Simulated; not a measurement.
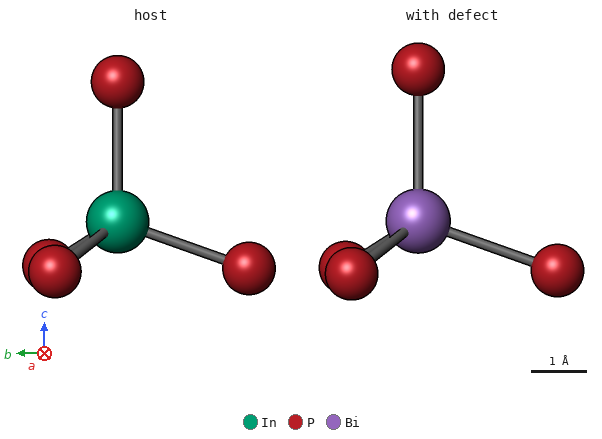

Left: perfect InP. Right: the same region with one point defect, after relaxing the atoms in a supercell of 16 sites. A ball-and-stick model of the atoms within 3.8 Å of one point, seen from a free direction.

Computed with DFT PBE, scalar-relativistic, plane waves, PAW. Settings: plane-wave cutoff 420 eV; k-point mesh 3 × 3 × 3; occupations gaussian; smearing width 0.01 eV; no spin polarisation. The cell is small and the k-mesh coarse, so the numbers are rough. The axes drawn are those of the host's conventional cell.

What kind of defect was made?

Answer. An indium atom is replaced by bismuth.

The charge state of the cell is 0.

How does the lattice respond?

Answer. In the host the In atom has 4 P at 2.58 to 2.59 Å; the Bi atom ends with 4 P at 2.73 to 2.80 Å. Of the host's atoms, a phosphorus atom moves furthest from its site, by 0.23 Å. Relaxing the atoms from the host's sites lowers the energy by 0.53 eV. At a tolerance of 0.02 Å the relaxed supercell has space group P3m1.

Wall times with 16 atoms in the input, where recorded: PBE single point, 15 s; PBE relaxation, 88 s. They ran on 4 threads of Intel Xeon at 2.5 GHz (Skylake/Cascade Lake). This isn't a like-for-like benchmark. The machines were shared, so the times are rough. The program was a development build.
